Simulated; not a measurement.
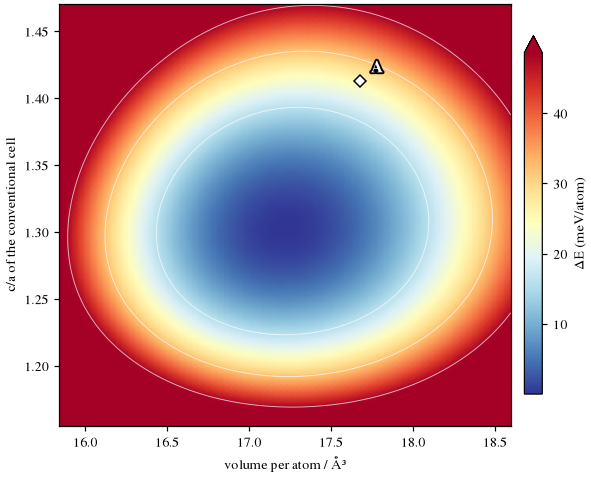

NiTe (P6_3/mmc, No. 194; 4 atoms in the cell). The energy is mapped over volume and the cell's shape. Coordinates scanned: (1) volume per atom; (2) c/a of the conventional cell. Nothing is relaxed (symmetry fixes all fractional coordinates). The grid has 7 × 7 points. Points are written as (first, second). Energies are in meV/atom, from the lowest grid point. The runs have no spin polarisation; a magnetic state may lie lower. These are results of an electronic-structure code, DFT LDA, scalar-relativistic, plane waves, PAW, not measurements. Settings: cutoff 520 eV, k-mesh 15×15×10 in the order of the run's cell vectors, gaussian smearing 0.15 eV, no spin polarisation.

In the figure: a smooth colour map with a few white contour lines, one colour for all values above the top of the scale, the point A. Between grid points the surface is interpolated.

Is A at rest? If not, where is it pushed?

A, at (17.68 Å³, 1.413), is not a stationary point. The computed force is 15 meV/atom for each Å³ towards smaller values of volume per atom and 360 meV/atom for each unit towards smaller values of c/a of the conventional cell.

Cost: the run behind this (4 atoms in its input) took 18 min (wall time) on 4 threads of Arm Neoverse N1. Launch command: `dft run input.yaml --threads 4 --pin off --max-ram 8192MiB --backend cpu --events-out ev --progress --plain --runs-dir out`. The host was shared, and the program was a development build.
